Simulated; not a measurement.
# Sr$_{4}$Ti$_{3}$O$_{10}$: what the fields show

Input

```
crystal:
  lattice:
    - [-1.9677086665, 1.9677086665, 14.1633489549]
    - [1.9677086665, -1.9677086665, 14.1633489549]
    - [1.9677086665, 1.9677086665, -14.1633489549]
  atoms:
    - { symbol: Sr, position: [0.5684280034, 0.5684280034, 0.0] }
    - { symbol: Sr, position: [0.4315719966, 0.4315719966, 0.0] }
    - { symbol: Sr, position: [0.2976491145, 0.2976491145, 0.0] }
    - { symbol: Sr, position: [0.7023508855, 0.7023508855, 0.0] }
    - { symbol: Ti, position: [0.0, 0.0, 0.0] }
    - { symbol: Ti, position: [0.8596273952, 0.8596273952, 0.0] }
    - { symbol: Ti, position: [0.1403726048, 0.1403726048, 0.0] }
    - { symbol: O, position: [0.6391389274, 0.1391389274, 0.5] }
    - { symbol: O, position: [0.790543484, 0.790543484, 0.0] }
    - { symbol: O, position: [0.209456516, 0.209456516, 0.0] }
    - { symbol: O, position: [0.0, 0.5, 0.5] }
    - { symbol: O, position: [0.5, 0.0, 0.5] }
    - { symbol: O, position: [0.0695003273, 0.0695003273, 0.0] }
    - { symbol: O, position: [0.9304996727, 0.9304996727, 0.0] }
    - { symbol: O, position: [0.1391389274, 0.6391389274, 0.5] }
    - { symbol: O, position: [0.8608610726, 0.3608610726, 0.5] }
    - { symbol: O, position: [0.3608610726, 0.8608610726, 0.5] }
basis:
  ecutwfc: 420
kpoints:
  mp_grid: { grid: [10, 10, 10] }
hamiltonian:
  xc: pbe
scf:
  occupations: { method: fixed }
output:
  forces: true
  stress: true
  eigenvalues: true
  write_density: true
  write_potential: true
  elf: true
  volumetric_format: npy
relax:
  adjacent_minimum: "off"
  f_tol: 0.001
  max_steps: 60
  cell: { stress_tol: 0.01 }
```

Launched as:

```sh
dft run input.yaml --threads 4 --pin off --max-ram 10240MiB --backend cpu --events-out ev --progress --plain --runs-dir out
```

Below, planes, directions and counts refer to the conventional cell (a = 3.94 Å, b = 3.94 Å, c = 28.33 Å, α = 90.00°, β = 90.00°, γ = 90.00°).

The fields are those of the relaxed geometry.

Space group I4/mmm; a cell that goes back to a database of computed crystals (as listed there, or changed since), not necessarily the ambient phase; computed without spin polarisation.

All numbers below come from DFT PBE, scalar-relativistic, plane waves, PAW.

Core electrons are frozen (PAW), and the valence fields are smoothed inside the atomic spheres.

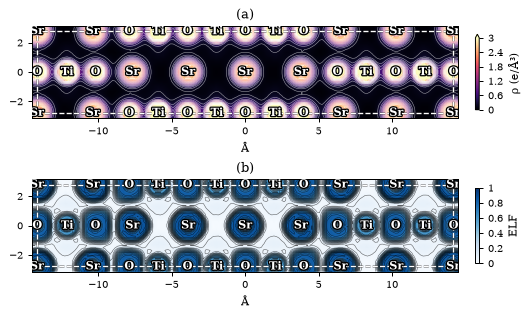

Figure 1. (a) valence pseudo-density; (b) electron localisation function on the (110) plane of the conventional cell.

**Interpret the plot.**

The section cuts through Sr, Ti and O sites.
Ti–O (1.96 Å): the density is about 0.73 e/Å³ at the midpoint; the ELF peaks at about 0.80 in the valence shell of O, 0.6 Å from its nucleus, and is about 0.25 at the midpoint: no shared electron pair shows on this line.
Sr–O (2.50 Å): ρ is about 0.26 e/Å³ halfway; the ELF peaks at about 0.85 in the valence shell of O, 0.7 Å from its nucleus, and drops to about 0.10 between the two atoms (a closed-shell, largely ionic contact).
Ti–O (2.01 Å): ρ at the midpoint is about 0.62 e/Å³; the ELF peaks at about 0.85 in the valence shell of O, 0.6 Å from its nucleus, and is about 0.20 at the midpoint (no shared electron pair shows on this line).
Sr–O (2.78 Å): the density is about 0.14 e/Å³ at the midpoint; the ELF is about 0.05 at the midpoint: a closed-shell, largely ionic contact.

Between the atoms the lowest density in this plane is 0.03 e/Å³.
The features right at Sr and Ti lie inside the PAW spheres, where the map follows smoothed inner orbitals and isn't to be read closely.

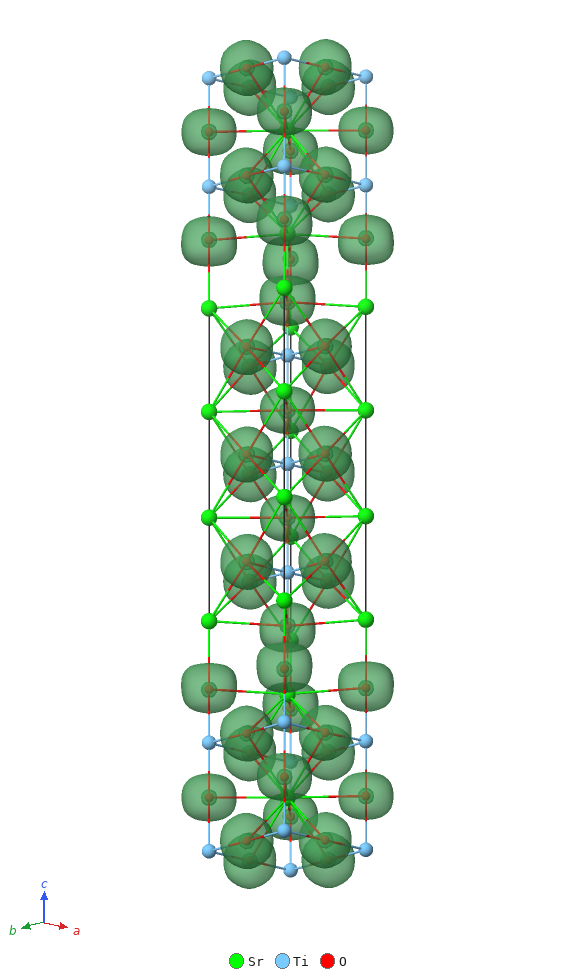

Figure 2. Isosurface of the ELF at 0.6 (green), seen at an oblique angle. Core shells and regions of very low density are left out. Sticks mark near contacts.

**What do the ELF domains correspond to?**

The ELF exceeds this value in 20 regions wrapped around O (the valence shell of each), counted in one cell of 34 atoms. Regions shared between cells count once.

**Does the calculation make it a metal, or give it a gap?**

It is gapped, with a Kohn–Sham gap of 1.8 eV at the computed k-points, an upper bound to the gap of this method.

Run time: the PBE cell relaxation behind this (17 atoms in its input) needed 2.4 min on 4 threads of Arm Neoverse V1, with a peak memory of 1.6 GiB. The host was shared with other jobs. The program was a development build.
